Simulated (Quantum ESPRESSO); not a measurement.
# Run report: PbS, single-point calculation (part 1 of 2)

PbS (2 atoms in the cell), computed with Kohn-Sham DFT of a periodic cell, PBE, SSSP 1.3 efficiency PBE, no spin polarisation (Quantum ESPRESSO 7.5).

The structure derives from a Materials Project entry. The volume is scaled by 0.98.

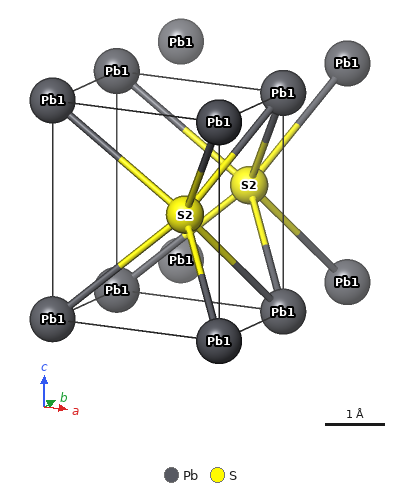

*The structure (ball-and-stick view of the cell of the calculation, repeated 1 × 2 × 1, seen slightly off an axis; atoms are numbered from 1 in the order of the input).*

Near neighbours in the crystal (not all of them lie inside the picture): Pb has 6 S at 3.01 Å; S has 6 Pb at 3.01 Å.

**Input file**
```
&CONTROL
  calculation = 'scf'
  prefix = 'pwscf'
  outdir = './tmp'
  pseudo_dir = './pseudo'
  tprnfor = .true.
  tstress = .true.
  disk_io = 'nowf'
/
&SYSTEM
  ibrav = 0
  nat = 2
  ntyp = 2
  ecutwfc = 55
  ecutrho = 440
  nbnd = 16
  occupations = 'smearing'
  smearing = 'fd'
  degauss = 0.00367493
/
&ELECTRONS
  conv_thr = 4d-10
  electron_maxstep = 120
  mixing_beta = 0.5
/
ATOMIC_SPECIES
Pb   207.2000 Pb.pbe-dn-kjpaw_psl.0.2.2.UPF
S     32.0600 s_pbe_v1.4.uspp.F.UPF
CELL_PARAMETERS angstrom
   4.0622492242    0.0000000000    0.0000000000
  -2.0311246120    3.5180110247    0.0000000000
   0.0000000000    0.0000000000    3.7627422943
ATOMIC_POSITIONS crystal
Pb     0.0000000000    0.0000000000    0.0000000000
S      0.6666666667    0.3333333333    0.5000000000
K_POINTS automatic
8 8 7 0 0 0
```

Launched with:
```bash
OMP_NUM_THREADS=1 pw.x -in pw.in > pw.out
```

**Log**
```
This program is part of the open-source Quantum ESPRESSO suite
     for quantum simulation of materials; please cite
         "P. Giannozzi et al., J. Phys.:Condens. Matter 21 395502 (2009);
         "P. Giannozzi et al., J. Phys.:Condens. Matter 29 465901 (2017);
         "P. Giannozzi et al., J. Chem. Phys. 152 154105 (2020);
          URL
     in publications or presentations arising from this work. More details at

     file Pb.pbe-dn-kjpaw_psl.0.2.2.UPF: wavefunction(s)  6S renormalized
     Message from routine setup:
     using ibrav=0 with symmetry is DISCOURAGED, use correct ibrav instead

     G-vector sticks info
     --------------------
     sticks:   dense  smooth     PW     G-vecs:    dense   smooth      PW
     Sum        1789     889    253                56567    20001    3199

     Using Slab Decomposition

     bravais-lattice index     =            0
     lattice parameter (alat)  =       7.6765  a.u.
     unit-cell volume          =     362.8815 (a.u.)^3
     number of atoms/cell      =            2
     number of atomic types    =            2
     number of electrons       =        20.00
     number of Kohn-Sham states=           16
     kinetic-energy cutoff     =      55.0000  Ry
     charge density cutoff     =     440.0000  Ry
     scf convergence threshold =      4.0E-10
     mixing beta               =       0.5000
     number of iterations used =            8  plain     mixing
     Exchange-correlation=  SLA  PW   PBX  PBC
                           (   1   4   3   4   0   0   0)

     celldm(1)=   7.676538  celldm(2)=   0.000000  celldm(3)=   0.000000
     celldm(4)=   0.000000  celldm(5)=   0.000000  celldm(6)=   0.000000

     crystal axes: (cart. coord. in units of alat)
               a(1) = (   1.000000   0.000000   0.000000 )
               a(2) = (  -0.500000   0.866025   0.000000 )
               a(3) = (   0.000000   0.000000   0.926271 )

     reciprocal axes: (cart. coord. in units 2 pi/alat)
               b(1) = (  1.000000  0.577350 -0.000000 )
               b(2) = (  0.000000  1.154701  0.000000 )
               b(3) = (  0.000000 -0.000000  1.079598 )

     PseudoPot. # 1 for Pb read from file:
     Pb.pbe-dn-kjpaw_psl.0.2.2.UPF
     Pseudo is Projector augmented-wave + core cor, Zval = 14.0
     Generated using "atomic" code by A. Dal Corso  v.5.0.99 svn rev. 10869
     Shape of augmentation charge: PSQ
     Using radial grid of 1281 points,  6 beta functions with:
                l(1) =   0
                l(2) =   0
                l(3) =   1
                l(4) =   1
                l(5) =   2
                l(6) =   2
     Q(r) pseudized with 0 coefficients

     PseudoPot. # 2 for S  read from file:
     s_pbe_v1.4.uspp.F.UPF
     Pseudo is Ultrasoft + core correction, Zval =  6.0
     Generated by new atomic code, or converted to UPF format
     Using radial grid of  907 points,  6 beta functions with:
                l(1) =   0
                l(2) =   0
                l(3) =   1
                l(4) =   1
                l(5) =   2
                l(6) =   2
     Q(r) pseudized with  8 coefficients,  rinner =    1.300   1.300   1.300
                                                       1.300   1.300

     atomic species   valence    mass     pseudopotential
     Pb               14.00   207.20000     Pb( 1.00)
     S                 6.00    32.06000     S ( 1.00)

     12 Sym. Ops. (no inversion) found

   Cartesian axes

     site n.     atom                  positions (alat units)
         1        Pb     tau(   1) = (   0.0000000   0.0000000   0.0000000  )
         2        S      tau(   2) = (   0.5000000   0.2886751   0.4631353  )

     number of k points=    40  Fermi-Dirac smearing, width (Ry)=  0.0037
                       cart. coord. in units 2pi/alat
        k(    1) = (   0.0000000   0.0000000   0.0000000), wk =   0.0044643
        k(    2) = (   0.0000000   0.0000000   0.1542283), wk =   0.0089286
        k(    3) = (   0.0000000   0.0000000   0.3084566), wk =   0.0089286
        k(    4) = (   0.0000000   0.0000000   0.4626849), wk =   0.0089286
        k(    5) = (   0.0000000   0.1443376   0.0000000), wk =   0.0267857
        k(    6) = (   0.0000000   0.1443376   0.1542283), wk =   0.0535714
        k(    7) = (   0.0000000   0.1443376   0.3084566), wk =   0.0535714
        k(    8) = (   0.0000000   0.1443376   0.4626849), wk =   0.0535714
        k(    9) = (   0.0000000   0.2886751   0.0000000), wk =   0.0267857
        k(   10) = (   0.0000000   0.2886751   0.1542283), wk =   0.0535714
        k(   11) = (   0.0000000   0.2886751   0.3084566), wk =   0.0535714
        k(   12) = (   0.0000000   0.2886751   0.4626849), wk =   0.0535714
        k(   13) = (   0.0000000   0.4330127   0.0000000), wk =   0.0267857
        k(   14) = (   0.0000000   0.4330127   0.1542283), wk =   0.0535714
        k(   15) = (   0.0000000   0.4330127   0.3084566), wk =   0.0535714
        k(   16) = (   0.0000000   0.4330127   0.4626849), wk =   0.0535714
        k(   17) = (   0.0000000  -0.5773503   0.0000000), wk =   0.0133929
        k(   18) = (   0.0000000  -0.5773503   0.1542283), wk =   0.0267857
        k(   19) = (   0.0000000  -0.5773503   0.3084566), wk =   0.0267857
        k(   20) = (   0.0000000  -0.5773503   0.4626849), wk =   0.0267857
        k(   21) = (   0.1250000   0.2165064   0.0000000), wk =   0.0267857
        k(   22) = (   0.1250000   0.2165064   0.1542283), wk =   0.0535714
        k(   23) = (   0.1250000   0.2165064   0.3084566), wk =   0.0535714
        k(   24) = (   0.1250000   0.2165064   0.4626849), wk =   0.0535714
        k(   25) = (   0.1250000   0.3608439   0.0000000), wk =   0.0535714
        k(   26) = (   0.1250000   0.3608439   0.1542283), wk =   0.1071429
        k(   27) = (   0.1250000   0.3608439   0.3084566), wk =   0.1071429
        k(   28) = (   0.1250000   0.3608439   0.4626849), wk =   0.1071429
        k(   29) = (   0.1250000   0.5051815   0.0000000), wk =   0.0535714
        k(   30) = (   0.1250000   0.5051815   0.1542283), wk =   0.1071429
        k(   31) = (   0.1250000   0.5051815   0.3084566), wk =   0.1071429
        k(   32) = (   0.1250000   0.5051815   0.4626849), wk =   0.1071429
        k(   33) = (   0.2500000   0.4330127   0.0000000), wk =   0.0267857
        k(   34) = (   0.2500000   0.4330127   0.1542283), wk =   0.0535714
        k(   35) = (   0.2500000   0.4330127   0.3084566), wk =   0.0535714
        k(   36) = (   0.2500000   0.4330127   0.4626849), wk =   0.0535714
        k(   37) = (   0.2500000   0.5773503   0.0000000), wk =   0.0267857
        k(   38) = (   0.2500000   0.5773503   0.1542283), wk =   0.0535714
        k(   39) = (   0.2500000   0.5773503   0.3084566), wk =   0.0535714
        k(   40) = (   0.2500000   0.5773503   0.4626849), wk =   0.0535714

     Dense  grid:    56567 G-vectors     FFT dimensions: (  54,  54,  48)

     Smooth grid:    20001 G-vectors     FFT dimensions: (  40,  40,  36)

     Initial potential from superposition of free atoms

     starting charge      19.9976, renormalised to      20.0000
     Starting wfcs are   13 randomized atomic wfcs +    3 random wfcs

     Self-consistent Calculation

     iteration #  1     ecut=    55.00 Ry     beta= 0.50
     Davidson diagonalization with overlap
     ethr =  1.00E-02,  avg # of iterations =  5.5

     Threshold (ethr) on eigenvalues was too large:
     Diagonalizing with lowered threshold

     Davidson diagonalization with overlap
     ethr =  8.18E-04,  avg # of iterations =  1.6

     total energy              =    -894.65790087 Ry
     estimated scf accuracy    <       0.16226875 Ry

     iteration #  2     ecut=    55.00 Ry     beta= 0.50
     Davidson diagonalization with overlap
     ethr =  8.11E-04,  avg # of iterations =  2.1

     total energy              =    -894.70461562 Ry
     estimated scf accuracy    <       0.03061396 Ry

     iteration #  3     ecut=    55.00 Ry     beta= 0.50
     Davidson diagonalization with overlap
     ethr =  1.53E-04,  avg # of iterations =  5.5

     total energy              =    -894.71350978 Ry
     estimated scf accuracy    <       0.00141433 Ry

     iteration #  4     ecut=    55.00 Ry     beta= 0.50
     Davidson diagonalization with overlap
     c_bands:  1 eigenvalues not converged
     c_bands:  1 eigenvalues not converged
     ethr =  7.07E-06,  avg # of iterations =  8.8

     total energy              =    -894.71546134 Ry
     estimated scf accuracy    <       0.00004520 Ry

     iteration #  5     ecut=    55.00 Ry     beta= 0.50
     Davidson diagonalization with overlap
     ethr =  2.26E-07,  avg # of iterations =  5.6

     total energy              =    -894.71549818 Ry
     estimated scf accuracy    <       0.00000645 Ry

     iteration #  6     ecut=    55.00 Ry     beta= 0.50
     Davidson diagonalization with overlap
     ethr =  3.23E-08,  avg # of iterations =  4.0

     total energy              =    -894.71549987 Ry
     estimated scf accuracy    <       0.00000025 Ry

     iteration #  7     ecut=    55.00 Ry     beta= 0.50
     Davidson diagonalization with overlap
     ethr =  1.23E-09,  avg # of iterations =  6.1

     total energy              =    -894.71550018 Ry
     estimated scf accuracy    <       0.00000006 Ry

     iteration #  8     ecut=    55.00 Ry     beta= 0.50
     Davidson diagonalization with overlap
     ethr =  3.13E-10,  avg # of iterations =  3.0

     total energy              =    -894.71550020 Ry
     estimated scf accuracy    <       0.00000001 Ry

     iteration #  9     ecut=    55.00 Ry     beta= 0.50
     Davidson diagonalization with overlap
     ethr =  5.48E-11,  avg # of iterations =  4.9

     total energy              =    -894.71550021 Ry
     estimated scf accuracy    <          8.3E-10 Ry

     iteration # 10     ecut=    55.00 Ry     beta= 0.50
     Davidson diagonalization with overlap
     ethr =  4.17E-12,  avg # of iterations =  4.9

     total energy              =    -894.71550021 Ry
     estimated scf accuracy    <          6.3E-10 Ry

     iteration # 11     ecut=    55.00 Ry     beta= 0.50
     Davidson diagonalization with overlap
     ethr =  3.17E-12,  avg # of iterations =  1.9

     End of self-consistent calculation

          k = 0.0000 0.0000 0.0000 (  2471 PWs)   bands (ev):

    -8.7884  -8.7625  -8.7625  -8.6583  -8.6583  -5.1714   1.7156   5.9066
     6.3948   6.3948  11.5981  11.5981  13.3565  14.7471  15.2586  19.2965

          k = 0.0000 0.0000 0.1542 (  2495 PWs)   bands (ev):

    -8.7645  -8.7608  -8.7608  -8.6676  -8.6676  -5.0156   1.2092   6.1752
     6.4970   6.4970  11.6937  11.6937  12.8458  15.0208  15.5139  17.6346

          k = 0.0000 0.0000 0.3085 (  2519 PWs)   bands (ev):

    -8.7570  -8.7570  -8.7110  -8.6884  -8.6884  -4.5906   0.1299   6.7431
     6.7431   6.8554  11.1510  11.8995  11.8995  16.1033  16.4416  16.4417

          k = 0.0000 0.0000 0.4627 (  2476 PWs)   bands (ev):

    -8.7536  -8.7536  -8.7050  -8.7050  -8.6685  -4.1116  -0.7888   6.9611
     6.9611   7.8319   9.4836  12.0254  12.0254  16.1984  16.1984  17.1977

          k = 0.0000 0.1443 0.0000 (  2481 PWs)   bands (ev):
```

Time and hardware: the PBE single point behind this (2 atoms in its input) needed 43 s of wall time on one thread of Arm Neoverse V2. The host was shared, so the time is rough.
